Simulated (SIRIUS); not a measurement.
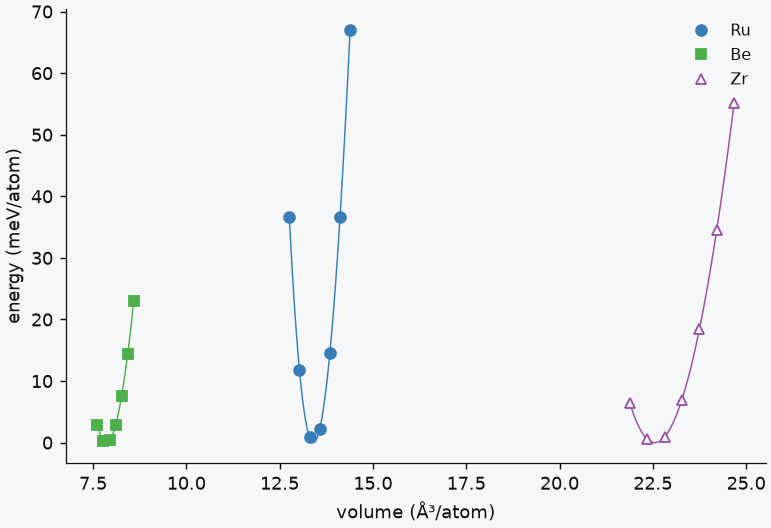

The plot gives the computed energy against volume, with one curve for each element, for Be, Ru and Zr (all in space group P6_3/mmc (No. 194)).

Calculation (SIRIUS 7.12.0): all-electron LAPW DFT, no spin polarisation; energies at scaled volumes of the given cell, shape and fractions fixed, counted from the fit's minimum, third-order Birch-Murnaghan fit. Level: WC.

- occupations: Fermi–Dirac
- smearing width: 0.05 eV
- potentials: all electron FP LAPW

Settings that differ: Ru: k mesh 11×11×6; Be: k mesh 13×13×8; Zr: k mesh 9×9×5.

**Order the curves by fitted equilibrium volume, smallest first.**

Be 7.858, Ru 13.405, Zr 22.552 Å³/atom.

**Order the curves by fitted bulk modulus, smallest first.**

Zr 99.9, Be 122.7, Ru 343.1 GPa.

Caveats: the atomic fractions, and in a volume scan the shape, are frozen while scaling, which makes layered, chain and framework solids too stiff.

Run times: 3 timed runs behind this (WC equation of state; inputs of 2 atoms) took 2 to 9.3 min of wall time each, on one thread of Arm Neoverse V1 or Intel Xeon at 2.5 GHz (Skylake/Cascade Lake). The hosts were shared with other jobs.
